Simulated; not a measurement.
## Single-point calculation of LaCoPO (part 2 of 2)

LaCoPO (P4/nmm, 8 atoms in the cell); DFT PBE+U, scalar-relativistic, plane waves, PAW, Ueff = 3.3 eV on Co d, spin-polarised; cutoff 420 eV, 4×4×2 k-mesh, Gaussian smearing of 0.05 eV, collinear spins. The structure derives from a Materials Project entry.

Geometry of the input (Å; fractional positions):
```
3.9913  0.0000  0.0000
0.0000  3.9913  0.0000
0.0000  0.0000  8.2649
La 0.0000  0.5000  0.8469
La 0.5000  0.0000  0.1531
Co 0.5000  0.5000  0.5000
Co 0.0000  0.0000  0.5000
P  0.5000  0.0000  0.6184
P  0.0000  0.5000  0.3816
O  0.0000  0.0000  0.0000
O  0.5000  0.5000  0.0000
```

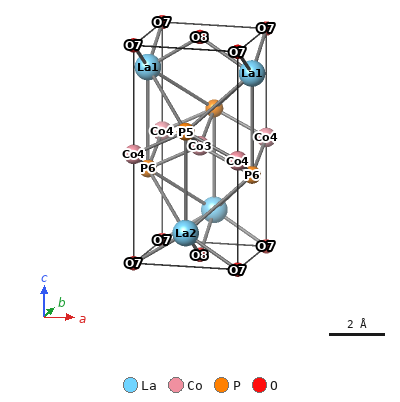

The structure (ball-and-stick view of the cell of the calculation, seen slightly off an axis; atoms are numbered from 1 in the order of the input).

**Log, continued**
```
SCF iter   1: F=—  HF=-25404.646174 eV  |F-HF|=—  |Δ(HF+E_count)|=         —  Δρ=1.07e-1 (↑5.57e-2 ↓1.07e-1)  dr2=2.28e1  dr2_m=6.07e0  M=2.903 μB ∫|m|=3.466 μB  β_m=0.30  ethr=3.10e-3  ⟨swp⟩=8.1  Hψ=9150  notcnv=0
spin=Collinear: Kerker preconditioning applied to the charge; magnetization (m = ρ↑ − ρ↓) channel mixes plain (no charge-response kernel on spin).
SCF iter   2: F=—  HF=-25404.234856 eV  |F-HF|=—  |Δ(HF+E_count)|=   4.11e-1  Δρ=5.53e-2 (↑5.53e-2 ↓4.21e-2)  dr2=4.16e0  dr2_m=2.51e0  M=3.125 μB ∫|m|=3.597 μB  β_m=0.41  ethr=3.10e-3  ⟨swp⟩=3.6  Hψ=3967  notcnv=0  defer=245
preconditioner: auto → Resta (q_TF=auto, 2.500 Å⁻¹)  ε∞=7.3  [insulator: Δε(μ)=0.143 eV  Ē_g=9.857 eV  σ=0.050 eV  W_gap=0.96  n_scr=38 (ndim 8)  ℏωp=24.6 eV  f_vac=0.000  D(μ)=0.33/eV (n_scr^D=0)  ε∞_Penn≈7.3]
spin=Collinear: Resta preconditioning applied to the charge; magnetization (m = ρ↑ − ρ↓) channel mixes plain (no charge-response kernel on spin).
SCF iter   3: F=—  HF=-25404.988618 eV  |F-HF|=—  |Δ(HF+E_count)|=   7.54e-1  Δρ=7.88e-2 (↑1.70e-2 ↓7.88e-2)  dr2=9.07e0  dr2_m=2.54e0  M=2.309 μB ∫|m|=2.710 μB  β_m=0.29  ethr=3.10e-3  ⟨swp⟩=2.8  Hψ=3336  notcnv=0  defer=263
SCF iter   4: F=—  HF=-25404.834507 eV  |F-HF|=—  |Δ(HF+E_count)|=   1.54e-1  Δρ=3.33e-2 (↑3.33e-2 ↓1.33e-2)  dr2=1.57e0  dr2_m=5.00e-1  M=2.240 μB ∫|m|=2.629 μB  β_m=0.36  ethr=3.10e-3  ⟨swp⟩=3.6  Hψ=3138  notcnv=0  defer=265
SCF iter   5: F=—  HF=-25404.720377 eV  |F-HF|=—  |Δ(HF+E_count)|=   1.14e-1  Δρ=1.34e-2 (↑1.34e-2 ↓7.66e-3)  dr2=4.70e-1  dr2_m=4.32e-2  M=1.473 μB ∫|m|=1.795 μB  β_m=0.68  ethr=2.02e-3  ⟨swp⟩=3.3  Hψ=3351  notcnv=0  defer=288
SCF iter   6: F=—  HF=-25404.732859 eV  |F-HF|=—  |Δ(HF+E_count)|=   1.25e-2  Δρ=5.08e-3 (↑2.49e-3 ↓5.08e-3)  dr2=5.09e-2  dr2_m=7.82e-3  M=1.319 μB ∫|m|=1.565 μB  β_m=0.70  ethr=6.02e-4  ⟨swp⟩=3.9  Hψ=3312  notcnv=0  defer=270
SCF iter   7: F=—  HF=-25404.746143 eV  |F-HF|=—  |Δ(HF+E_count)|=   1.33e-2  Δρ=8.35e-3 (↑6.79e-3 ↓8.35e-3)  dr2=2.44e-1  dr2_m=4.47e-3  M=1.420 μB ∫|m|=1.629 μB  β_m=0.51  ethr=6.52e-5  ⟨swp⟩=2.7  Hψ=3904  notcnv=0  defer=270  recentre
Mixer restart at iter 7: flushing history
SCF iter   8: F=—  HF=-25404.272541 eV  |F-HF|=—  |Δ(HF+E_count)|=         —  Δρ=3.98e-3 (↑2.87e-3 ↓3.98e-3)  dr2=9.09e-3  dr2_m=1.23e-2  M=1.452 μB ∫|m|=1.698 μB  β_m=1.00  ethr=6.52e-5  ⟨swp⟩=2.7  Hψ=2826  notcnv=0  defer=270
Mixer restart at iter 8: flushing history
SCF iter   9: F=—  HF=-25404.744711 eV  |F-HF|=—  |Δ(HF+E_count)|=   4.72e-1  Δρ=5.09e-3 (↑4.74e-3 ↓5.09e-3)  dr2=1.06e-1  dr2_m=3.25e-4  M=1.489 μB ∫|m|=1.703 μB  β_m=0.51  ethr=6.41e-5  ⟨swp⟩=2.7  Hψ=3256  notcnv=0  defer=270
SCF iter  10: F=—  HF=-25404.773658 eV  |F-HF|=—  |Δ(HF+E_count)|=   2.89e-2  Δρ=1.31e-2 (↑9.66e-3 ↓1.31e-2)  dr2=5.31e-1  dr2_m=4.50e-3  M=1.505 μB ∫|m|=1.730 μB  β_m=0.28  ethr=6.41e-5  ⟨swp⟩=3.2  Hψ=3932  notcnv=0  defer=268  recentre
SCF iter  11: F=—  HF=-25404.738379 eV  |F-HF|=—  |Δ(HF+E_count)|=   3.53e-2  Δρ=3.70e-3 (↑2.81e-3 ↓3.70e-3)  dr2=4.58e-2  dr2_m=6.13e-4  M=1.514 μB ∫|m|=1.724 μB  β_m=0.23  ethr=6.41e-5  ⟨swp⟩=2.8  Hψ=3932  notcnv=0  defer=268
SCF iter  12: F=—  HF=-25404.736198 eV  |F-HF|=—  |Δ(HF+E_count)|=   2.18e-3  Δρ=6.53e-4 (↑6.53e-4 ↓5.82e-4)  dr2=1.65e-3  dr2_m=3.49e-4  M=1.523 μB ∫|m|=1.730 μB  β_m=0.31  ethr=5.87e-5  ⟨swp⟩=1.9  Hψ=2076  notcnv=0  defer=268
SCF iter  13: F=—  HF=-25404.736759 eV  |F-HF|=—  |Δ(HF+E_count)|=   5.62e-4  Δρ=7.65e-4 (↑4.10e-4 ↓7.65e-4)  dr2=5.71e-4  dr2_m=3.00e-4  M=1.556 μB ∫|m|=1.756 μB  β_m=0.70  ethr=2.12e-6  ⟨swp⟩=2.0  Hψ=2470  notcnv=0  defer=268
SCF iter  14: F=—  HF=-25404.737325 eV  |F-HF|=—  |Δ(HF+E_count)|=   5.66e-4  Δρ=5.62e-4 (↑2.06e-4 ↓5.62e-4)  dr2=4.65e-4  dr2_m=9.64e-5  M=1.592 μB ∫|m|=1.787 μB  β_m=0.72  ethr=7.32e-7  ⟨swp⟩=2.0  Hψ=2713  notcnv=0  defer=268
SCF iter  15: F=—  HF=-25404.737387 eV  |F-HF|=—  |Δ(HF+E_count)|=   6.25e-5  Δρ=2.52e-4 (↑1.53e-4 ↓2.52e-4)  dr2=1.64e-4  dr2_m=1.04e-5  M=1.604 μB ∫|m|=1.801 μB  β_m=0.78  ethr=5.97e-7  ⟨swp⟩=2.0  Hψ=2501  notcnv=0  defer=268
SCF iter  16: F=—  HF=-25404.737382 eV  |F-HF|=—  |Δ(HF+E_count)|=   5.15e-6  Δρ=1.35e-4 (↑9.36e-5 ↓1.35e-4)  dr2=4.71e-5  dr2_m=3.12e-6  M=1.605 μB ∫|m|=1.803 μB  β_m=0.74  ethr=2.10e-7  ⟨swp⟩=2.0  Hψ=2656  notcnv=0  defer=268
SCF iter  17: F=—  HF=-25404.737378 eV  |F-HF|=—  |Δ(HF+E_count)|=   4.20e-6  Δρ=7.83e-5 (↑1.82e-5 ↓7.83e-5)  dr2=7.04e-6  dr2_m=1.78e-6  M=1.604 μB ∫|m|=1.801 μB  β_m=0.87  ethr=6.03e-8  ⟨swp⟩=2.0  Hψ=2566  notcnv=0  defer=268
SCF iter  18: F=—  HF=-25406.848226 eV  |F-HF|=—  |Δ(HF+E_count)|=         —  Δρ=6.74e-2 (↑6.74e-2 ↓6.34e-2)  dr2=2.27e-2  dr2_m=5.15e0  M=0.141 μB ∫|m|=1.678 μB  β_m=1.00  ethr=9.02e-9  ⟨swp⟩=2.0  Hψ=2487  notcnv=0  defer=268
Mixer restart at iter 18: flushing history
SCF iter  19: F=—  HF=-25404.526441 eV  |F-HF|=—  |Δ(HF+E_count)|=    2.32e0  Δρ=1.65e-2 (↑3.31e-3 ↓1.65e-2)  dr2=2.31e-1  dr2_m=1.02e-1  M=0.127 μB ∫|m|=1.827 μB  β_m=0.87  ethr=6.41e-5  ⟨swp⟩=4.6  Hψ=4837  notcnv=0  defer=268
SCF iter  20: F=—  HF=-25405.135339 eV  |F-HF|=—  |Δ(HF+E_count)|=   6.09e-1  Δρ=5.54e-2 (↑5.54e-2 ↓4.92e-2)  dr2=1.11e1  dr2_m=2.10e-1  M=-0.327 μB ∫|m|=1.862 μB  β_m=0.22  ethr=6.41e-5  ⟨swp⟩=4.8  Hψ=5154  notcnv=0  defer=270  recentre
SCF iter  21: F=—  HF=-25404.543229 eV  |F-HF|=—  |Δ(HF+E_count)|=   5.92e-1  Δρ=1.72e-2 (↑3.67e-3 ↓1.72e-2)  dr2=3.86e-1  dr2_m=7.47e-2  M=0.125 μB ∫|m|=1.860 μB  β_m=0.09  ethr=6.41e-5  ⟨swp⟩=4.7  Hψ=4946  notcnv=0  defer=260
SCF iter  22: F=—  HF=-25404.528144 eV  |F-HF|=—  |Δ(HF+E_count)|=   1.51e-2  Δρ=8.64e-3 (↑4.79e-3 ↓8.64e-3)  dr2=1.66e-2  dr2_m=5.28e-2  M=0.091 μB ∫|m|=1.887 μB  β_m=0.08  ethr=6.41e-5  ⟨swp⟩=2.4  Hψ=3115  notcnv=0  defer=264
SCF iter  23: F=—  HF=-25404.534885 eV  |F-HF|=—  |Δ(HF+E_count)|=   6.74e-3  Δρ=5.62e-3 (↑4.27e-3 ↓5.62e-3)  dr2=2.86e-3  dr2_m=2.90e-2  M=0.064 μB ∫|m|=1.942 μB  β_m=0.62  ethr=2.13e-5  ⟨swp⟩=2.0  Hψ=2224  notcnv=0  defer=264
SCF iter  24: F=—  HF=-25404.546689 eV  |F-HF|=—  |Δ(HF+E_count)|=   1.18e-2  Δρ=1.88e-3 (↑1.76e-3 ↓1.88e-3)  dr2=6.34e-3  dr2_m=1.77e-3  M=0.022 μB ∫|m|=2.089 μB  β_m=0.76  ethr=3.66e-6  ⟨swp⟩=2.8  Hψ=3612  notcnv=0  defer=264
SCF iter  25: F=—  HF=-25404.547597 eV  |F-HF|=—  |Δ(HF+E_count)|=         —  Δρ=1.41e-3 (↑5.25e-4 ↓1.41e-3)  dr2=1.00e-3  dr2_m=1.02e-3  M=0.008 μB ∫|m|=2.143 μB  ethr=3.66e-6  ⟨swp⟩=2.0  Hψ=3299  notcnv=0  defer=264
Mixer restart at iter 25: flushing history
SCF iter  26: F=—  HF=-25404.737378 eV  |F-HF|=—  |Δ(HF+E_count)|=         —  Δρ=3.03e-5 (↑2.06e-5 ↓3.03e-5)  dr2=1.32e-6  dr2_m=4.72e-7  M=1.605 μB ∫|m|=1.803 μB  β_m=0.76  ethr=9.02e-9  ⟨swp⟩=5.9  Hψ=4795  notcnv=0  defer=218
SCF iter  27: F=—  HF=-25404.737381 eV  |F-HF|=—  |Δ(HF+E_count)|=   2.43e-6  Δρ=1.24e-4 (↑8.27e-5 ↓1.24e-4)  dr2=4.55e-5  dr2_m=6.56e-7  M=1.605 μB ∫|m|=1.803 μB  β_m=0.47  ethr=1.69e-9  ⟨swp⟩=2.4  Hψ=3949  notcnv=0  defer=218  recentre
SCF iter  28: F=—  HF=-25404.737379 eV  |F-HF|=—  |Δ(HF+E_count)|=   2.27e-6  Δρ=3.71e-5 (↑1.63e-5 ↓3.71e-5)  dr2=2.49e-6  dr2_m=3.30e-7  M=1.605 μB ∫|m|=1.803 μB  β_m=0.47  ethr=1.69e-9  ⟨swp⟩=2.5  Hψ=3366  notcnv=0  defer=218
SCF iter  29: F=—  HF=-25404.737379 eV  |F-HF|=—  |Δ(HF+E_count)|=   1.83e-7  Δρ=2.17e-5 (↑2.16e-5 ↓2.17e-5)  dr2=1.84e-6  dr2_m=3.79e-9  M=1.604 μB ∫|m|=1.802 μB  β_m=0.34  ethr=1.69e-9  ⟨swp⟩=2.0  Hψ=2438  notcnv=0  defer=218
SCF iter  30: F=-25404.737379 eV  HF=-25404.737379 eV  |F-HF|=1.23e-9  |Δ(HF+E_count)|=   1.82e-7  Δρ=2.76e-6 (↑2.49e-6 ↓2.76e-6)  dr2=9.42e-9  dr2_m=7.00e-9  M=1.604 μB ∫|m|=1.802 μB  ethr=1.28e-10  ⟨swp⟩=16.9  Hψ=15223  notcnv=0
SCF 2 converged in 30 iterations: F = -25404.737379 eV  dr2 = 9.42e-9
an SCF from ferromagnetic starting moments (0.00, 0.00, 3.00, 3.00, 0.00, 0.00, 0.00, 0.00 Bohr magnetons, atom by atom) closed no lower than the state that the run had reached (+0.00 meV in free energy), which stands; the SCF set out from the atoms and, under a Hubbard term, can stand on another filling of the shells than the run's state, so that by this SCF it is not known whether that order lies lower
SCF converged after 25 iterations
Magnetization: 1.6043 μB (39.8021 up, 38.1979 down)
Absolute magnetization: 1.8029 μB (∫|ρ↑−ρ↓|, with the PAW one-centre terms)
Spin contamination: 0.0880 ħ² per cell (⟨S²⟩ above its minimum at these occupations)
Per-site moments (μB) at R_I (Å): [(0.0055646298610337475, 0.9747870637305754), (0.005564629861033557, 0.9747870637305752), (0.7708787999914235, 0.9167921380216462), (0.7708787999914233, 0.9167921380216462), (-0.0009107695831917981, 0.9167921380216462), (-0.0009107695831916858, 0.9167921380216464), (0.00467327870517361, 0.9747870637305752), (0.004673278705173385, 0.9747870637305752)]
Free energy (F): -25404.737379 eV
Harris-Foulkes:  -25404.737379 eV  (|F-HF|=4.58e-9)
Internal energy: -25404.733562 eV  (E = F + TS)
E sigma→0 (E₀):  -25404.735470 eV
Entropy (-TS):   -0.003817 eV (-0.477 meV/atom)
Fermi energy:    12.223830 eV
--- Per-component energies (eV) ---
  E_band       = -664.926813
  E_kinetic    = 1795.788237
  E_local      = -10677.018405  (includes V_loc(G=0)·N_el)
  E_nonlocal   = 1275.730994
  E_hartree    = 4594.363659
  E_xc         = -871.553362
  E_vxc        = -1021.121242  (∫ρ·V_xc dr)
  E_hubbard    = 4.473816  (on-site DFT+U / exact-exchange correction)
  E_vhub       = -17.604480  (the Hubbard potential's part of the band-sum identity)
  E_paw        = -15328.763032  (= ΣΔE_a)
  E_vpaw       = -1209.443472  (= ΣTr[D̂ρ^β])
  E_aug_tail   = 0.005009  (compensation charges beyond the density's cutoff)
  E_ewald      = -6197.760477
  E_smearing   = -0.003817  (= −TS)
  E_closure    = -0.000000  (closes the sum)
  Σ components = -25404.737379   (vs F -25404.737379, Δ=0.00e0)
--- Forces (eV/Å), atoms counted from 1 ---
  atom   1  La     0.00000000     0.00000000     0.07976357
  atom   2  La     0.00000000     0.00000000    -0.07976357
  atom   3  Co     0.00000000     0.00000000     0.00000000
  atom   4  Co     0.00000000     0.00000000    -0.00000000
  atom   5  P     -0.00000000     0.00000000     0.31164867
  atom   6  P      0.00000000     0.00000000    -0.31164867
  atom   7  O      0.00000000     0.00000000    -0.00000000
  atom   8  O      0.00000000     0.00000000     0.00000000
  max |Σ_I F_I| component: 2.78e-17 eV/Å
--- Stress (GPa, compression-positive) ---
        0.928466       0.000000       0.000000
        0.000000       0.928466       0.000000
        0.000000       0.000000       0.982341
  P = ⅓ Tr σ = 0.9464 GPa (9.464 kbar)
--- Band table (eV; the first three rows and the last of 24) ---
  k-point 0 ↑: bands = ["-82.4273", "-82.4199", "-46.1203", "-46.1203", "-46.0766", "-46.0766", "-45.0552", "-45.0459", "-19.7898", "-19.5726", "-7.1254", "-5.7004", "-3.6288", "-3.6288", "-3.2762", "-3.1699", "-3.1699", "-2.0009", "0.1505", "1.7871", "6.8939", "7.4105", "7.5265", "7.6026", "7.7669", "7.7669", "7.8943", "7.8943", "8.1405", "8.5882", "8.5882", "9.4141", "9.4141", "9.8743", "10.0104", "10.0919", "10.9375", "10.9375", "11.2771", "13.8624", "13.9141", "14.2965", "14.2965", "14.3466", "14.8244", "15.0158", "15.1636", "15.1636", "15.2517", "15.2517", "15.2971"]
  k-point 1 ↑: bands = ["-82.4273", "-82.4199", "-46.1203", "-46.1203", "-46.0766", "-46.0766", "-45.0552", "-45.0459", "-19.7894", "-19.5730", "-7.1217", "-5.7003", "-3.6291", "-3.6291", "-3.3508", "-3.1695", "-3.1695", "-1.8562", "0.0482", "1.8219", "6.7670", "7.4035", "7.4106", "7.5804", "7.6097", "7.6097", "8.2470", "8.2470", "8.3790", "8.3790", "8.3948", "9.4268", "9.4268", "9.8742", "10.0902", "10.0944", "10.9432", "10.9432", "11.5288", "13.4549", "13.8088", "14.1665", "14.1665", "14.2788", "14.7939", "15.0123", "15.2812", "15.2812", "15.3118", "15.3425", "15.3425"]
  k-point 2 ↑: bands = ["-82.4262", "-82.4209", "-46.1143", "-46.1141", "-46.0833", "-46.0831", "-45.0538", "-45.0472", "-19.7307", "-19.5759", "-7.1780", "-6.4073", "-3.5353", "-3.4551", "-3.2974", "-3.2077", "-2.9755", "-1.7729", "0.4144", "1.7431", "7.2804", "7.3052", "7.3401", "7.6342", "7.8530", "7.8668", "8.1377", "8.1410", "8.1848", "8.2253", "8.5635", "9.0559", "9.5200", "9.7090", "9.7881", "9.9134", "10.3502", "11.2586", "11.5269", "12.9112", "13.6234", "13.7209", "14.3628", "14.7973", "15.0043", "15.1034", "15.1117", "15.1186", "15.1951", "15.2195", "15.2898"]
  k-point 11 ↓: bands = ["-81.4866", "-81.4866", "-45.0186", "-45.0186", "-44.9629", "-44.9629", "-44.5364", "-44.5364", "-19.5630", "-19.5630", "-7.4163", "-7.4163", "-3.6298", "-3.6298", "-3.5938", "-3.5938", "-1.5439", "-1.5439", "1.7117", "1.7117", "6.3344", "6.3344", "7.5279", "7.5279", "8.5778", "8.5778", "9.2368", "9.2368", "9.3511", "9.3511", "9.3807", "9.3807", "10.3589", "10.3589", "10.6387", "10.6387", "10.8810", "10.8810", "11.1376", "11.1376", "13.3111", "13.3111", "14.9987", "14.9987", "15.1048", "15.1048", "15.2302", "15.2302", "15.3949", "15.3949", "15.4849"]
Occupation matrices written to [file]
--- Löwdin populations: 8 sites ---
  site symbol       q [e]    m [muB]
     0     La     10.3330     0.0197
     1     La     10.3330     0.0197
     2     Co     16.6333     0.7648
     3     Co     16.6333     0.7648
     4      P      5.2681     0.0343
     5      P      5.2681     0.0343
     6      O      6.4782     0.0058
     7      O      6.4782     0.0058
  spilling = 0.007369 (of n_electrons = 78.000000)
--- Occupation matrices: 4 shells (run DFT+U table (all-electron-ortho-atomic); ε = 1.35e-3) ---
  La0 f_4F: site group C4v (4mm)
  La0 f_4F up     Tr n = 0.1394  λ = 0.016 0.016 0.016 0.020 0.020 0.020 0.032  [3× z3 0.33 E(0.67) | 3× xyz 0.33 E(0.67) | z(x2-y2) 1.00 B1(1.00)]
  La0 f_4F dn     Tr n = 0.1343  λ = 0.015 0.015 0.016 0.016 0.019 0.019 0.033  [4× z3 0.25 E(0.50) | 2× x(x2-3y2) 0.48 E(1.00) | z(x2-y2) 1.00 B1(1.00)]
  La1 f_4F: site group C4v (4mm)
  La1 f_4F up     Tr n = 0.1394  λ = 0.016 0.016 0.016 0.020 0.020 0.020 0.032  [3× z3 0.33 E(0.67) | 3× xyz 0.33 E(0.67) | z(x2-y2) 1.00 B1(1.00)]
  La1 f_4F dn     Tr n = 0.1343  λ = 0.015 0.015 0.016 0.016 0.019 0.019 0.033  [4× z3 0.25 E(0.50) | 2× x(x2-3y2) 0.48 E(1.00) | z(x2-y2) 1.00 B1(1.00)]
  Co2 d_3D: site group D2d (-42m)
  Co2 d_3D up     Tr n = 4.4041  λ = 0.816 0.862 0.862 0.912 0.953  [x2-y2 1.00 B2(1.00) | 2× xz 0.50 E(1.00) | z2 1.00 A1(1.00) | xy 1.00 B1(1.00)]
  Co2 d_3D dn     Tr n = 3.6420  λ = 0.393 0.744 0.833 0.833 0.839  [xy 1.00 B1(1.00) | x2-y2 1.00 B2(1.00) | 2× xz 0.50 E(1.00) | z2 1.00 A1(1.00)]
  Co3 d_3D: site group D2d (-42m)
  Co3 d_3D up     Tr n = 4.4041  λ = 0.816 0.862 0.862 0.912 0.953  [x2-y2 1.00 B2(1.00) | 2× xz 0.50 E(1.00) | z2 1.00 A1(1.00) | xy 1.00 B1(1.00)]
  Co3 d_3D dn     Tr n = 3.6420  λ = 0.393 0.744 0.833 0.833 0.839  [xy 1.00 B1(1.00) | x2-y2 1.00 B2(1.00) | 2× xz 0.50 E(1.00) | z2 1.00 A1(1.00)]
  Tr n, λ and their labels are of the run-group-symmetrised matrices; stabiliser: 16 of 32 elements of G0×{1,Θ} (closed), max defect 2.1e-15 at τ = 2.9e-4
```

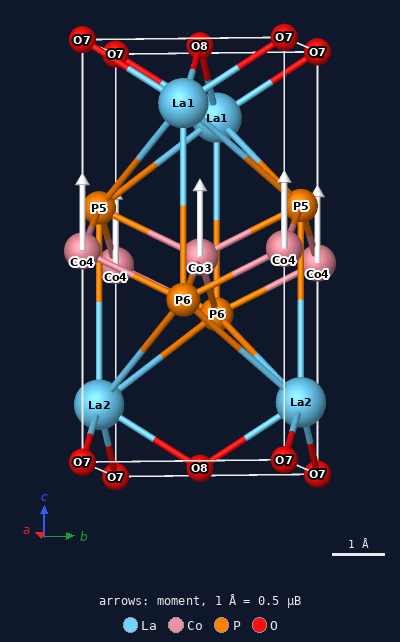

Magnetic moments of the sites as white arrows (ball-and-stick view of the cell of the calculation, seen at an oblique angle; atoms are numbered from 1 in the order of the input); small moments hardly show. The run is collinear, so the axis drawn is arbitrary. Site moments: Co3, Co4 (0.77 μB). They are counted near the atoms and needn't add up to the moment of the cell.

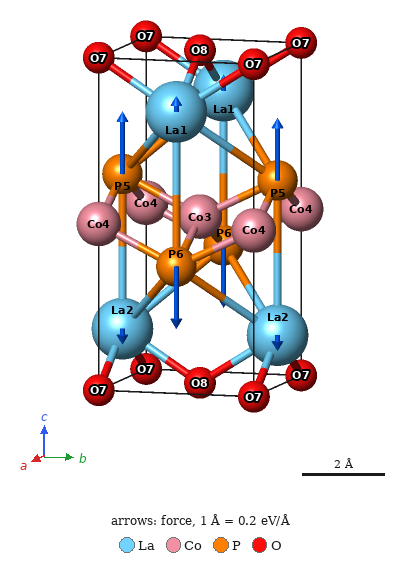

Forces on the atoms as blue arrows (ball-and-stick view of the cell of the calculation, seen slightly off an axis; atoms are numbered from 1 in the order of the input). The largest act on P5, P6 (0.31 eV/Å). The geometry is not a stationary point of this energy.

**Summary**

- outcome: converged
- space group (tolerance 0.01 Å): P4/nmm (129)
- electrons treated: 78
- free energy: −25404.7374 eV
- Fermi energy: 12.224 eV
- gap on the k-point mesh: none (metallic)
- net moment of the cell: 1.60 μB
- integrated absolute moment: 1.80 μB
- pressure: 0.95 GPa
- largest force (length of the vector): 0.312 eV/Å
- wall time: 42 s (CPU time 2.7 min)
- peak memory: 0.75 GiB

**Notes**

Warnings of the run: no lower state was ruled out.

Hardware used: 4 threads of Arm Neoverse V1. The host was shared, and the program was a development build.
